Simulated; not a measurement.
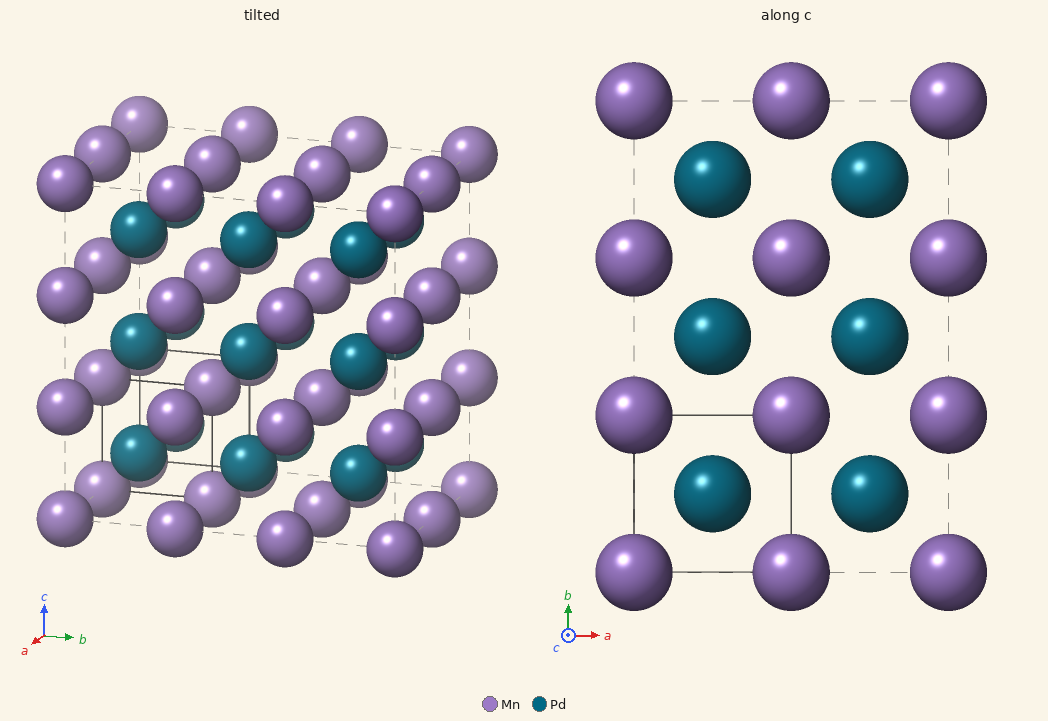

The crystal in a spheres-only representation, seen slightly off an axis and along the c axis. The conventional unit cell (solid box) is repeated to 2×3×3 cells.

- It has the composition MnPd.
- The space group is Pm-3m (No. 221); the lattice is primitive cubic.
- The prototype is caesium chloride (CsCl, B2) type.
- With Z = 1, the cell contains 1 Mn, 1 Pd.
- Each Mn has eight Pd in a cubic arrangement. Each Pd has eight Mn in a cubic arrangement.

Its origin is a structure listed in the Materials Project. Earlier steps of the study may have refined or changed the cell and positions. It was the input of a calculation with the program.

A run of the PBE single point behind this (2 atoms in its input) took 18 s (wall time) on one thread (processor not recorded). The program was a development build.
